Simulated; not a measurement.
**Geometry relaxation of Ge$_{7}$H$_{2}$ (part 5 of 5)**

Continued. System: Ge$_{7}$H$_{2}$ (slab, 36 atoms in the cell). Method: DFT LDA, scalar-relativistic, plane waves, PAW, no spin polarisation; cutoff 420 eV, 3×3×1 k-mesh, Gaussian smearing of 0.05 eV. The structure derives from an entry of the Crystallography Open Database. The input holds or restrains some coordinates.

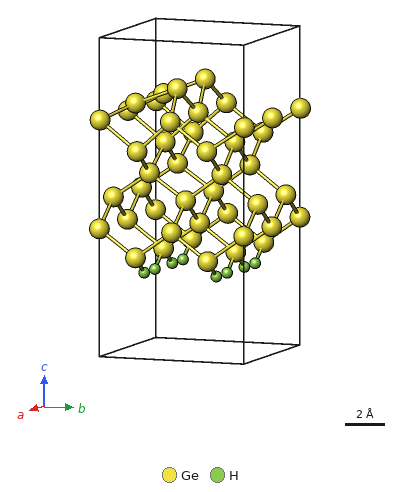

**Figure 1.** The geometry at step 11 of the log (ball-and-stick view of the cell of the calculation, with the vacuum cut short, seen slightly off an axis).

Results in brief

| quantity | value |
| --- | --- |
| outcome | converged under the restraints of the input |
| electrons treated | 400 |
| free energy | −118157.6663 eV |
| vacuum level above the Fermi level, top face | 4.77 eV |
| vacuum level above the Fermi level, bottom face | 4.51 eV |
| Fermi energy | 1.206 eV |
| gap on the k-point mesh | 0.42 eV |
| final volume | 1402.57 Å³ |
| vacuum level above the Fermi level (upper face) | 4.77 eV |
| largest force (length of the vector) at the end, held atoms and coordinates included | 0.327 eV/Å |
| hardware | 4 threads of Arm Neoverse V1, 24 GiB of memory available, shared host |
| wall time | 16 min (CPU time 57 min) |
| peak memory | 5 GiB |

Remarks

Warnings of the run: the exchange-correlation potential is rough where the density is thin.
